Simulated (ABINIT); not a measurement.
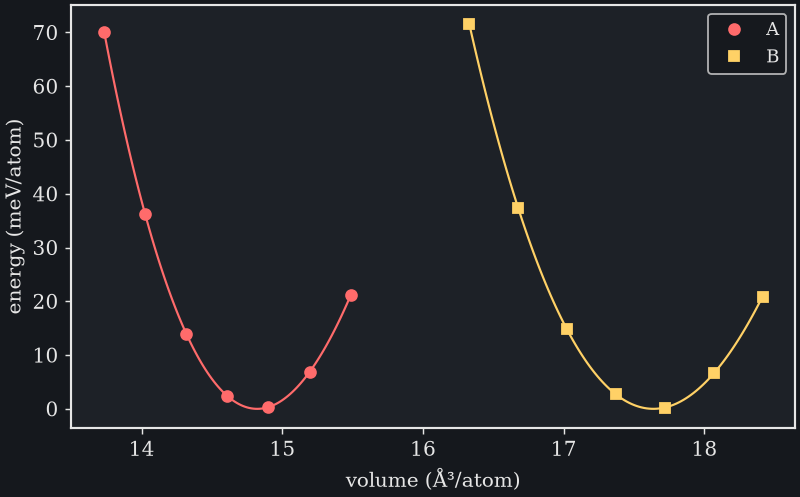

The figure compares two calculations of the energy against volume, each curve from its own zero. The first is for TiOs, space group Pm-3m (No. 221).

The cell holds 2 atoms.

Computed with ABINIT 10.8.3: plane-wave DFT, no spin polarisation; energies at scaled volumes of the given cell, shape and fractions fixed, counted from the fit's minimum, third-order Birch-Murnaghan fit. Level: PBE.

- k mesh: 9×9×9
- occupations: Fermi–Dirac
- smearing width: 0.05 eV
- potentials: JTH PAW PBE v2.0
- wave cutoff: 408.2 eV
- program settings: ecut fine grid 816.342 eV

In the second, Ti is replaced by Zr on all its sites, which gives ZrOs in the same structure. The second calculation uses wave cutoff 462.5936 eV and k mesh 8×8×8.

Question: Which of A and B is the second calculation, and what did the change do?

Answer: B. The equilibrium volume rises from 14.82 to 17.64 Å³/atom (+19 %) and the bulk modulus falls from 246 to 210 GPa (−15 %).

For both, limits of the calculation: pressures at fixed basis lie under the slope of the energies.

V0 and the bulk modulus come from third-order Birch–Murnaghan fits.

Time and hardware: of two timed runs behind this (PBE equation of state; inputs of 2 atoms), the shorter took 75 s of wall time and the longer 97 s, on one thread of Arm Neoverse N1 or Arm Neoverse V1. Launch command: `abinit run.abi > log 2>&1`. The hosts were shared with other jobs.
